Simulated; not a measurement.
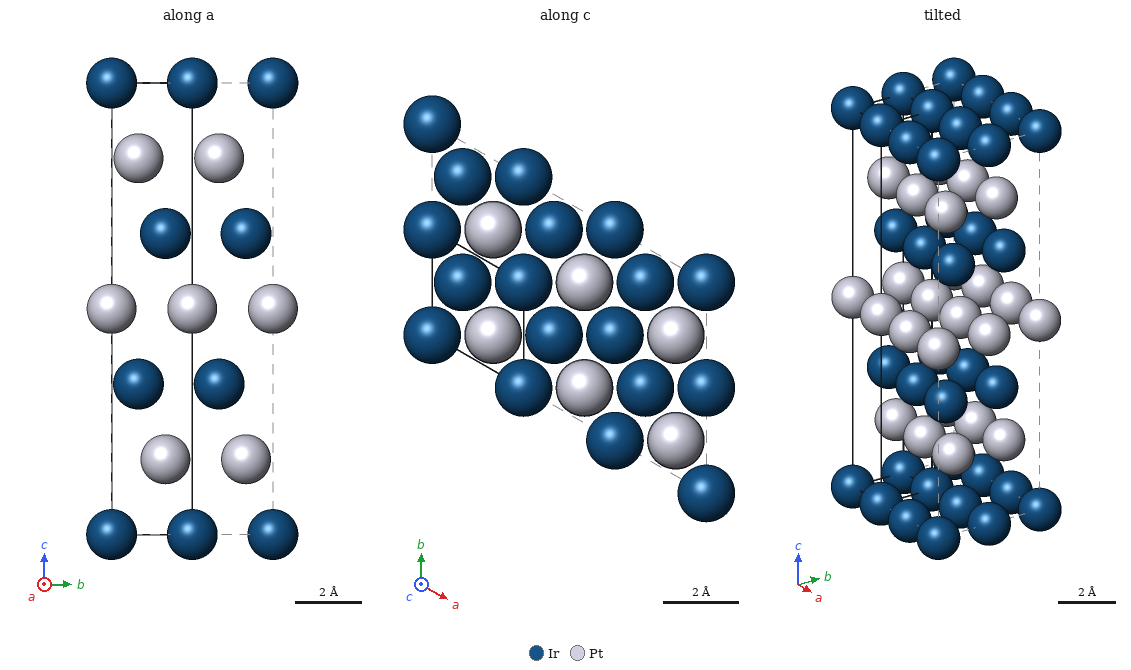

A spheres-only rendering, viewed along the a axis, along the c axis and slightly off an axis. 3×2×1 cells are drawn; the solid outline is the conventional unit cell.

- The compound is IrPt.
- Symmetry: R-3m (No. 166), rhombohedral (trigonal R) lattice.
- Content of the cell: 3 Ir, 3 Pt (Z = 3).
- About every Ir there are six Ir and six Pt in a cuboctahedral arrangement (about 2.8 Å to Ir, 2.8 Å to Pt). Pt is coordinated by six Ir and six Pt in a cuboctahedral arrangement (about 2.8 Å to Ir, 2.8 Å to Pt).

The structure comes from a structure listed in the Materials Project. The cell was then strained or its atoms displaced on purpose. An electronic-structure calculation with the program was run on it.

At this level of theory the cell isn't at rest (stretched, at -20 GPa), so its distances can differ from those at equilibrium, the more so the softer the solid.

Cost: the r2SCAN single point behind this (2 atoms in its input) took 19 s on one thread (processor not recorded). The program was a development build.
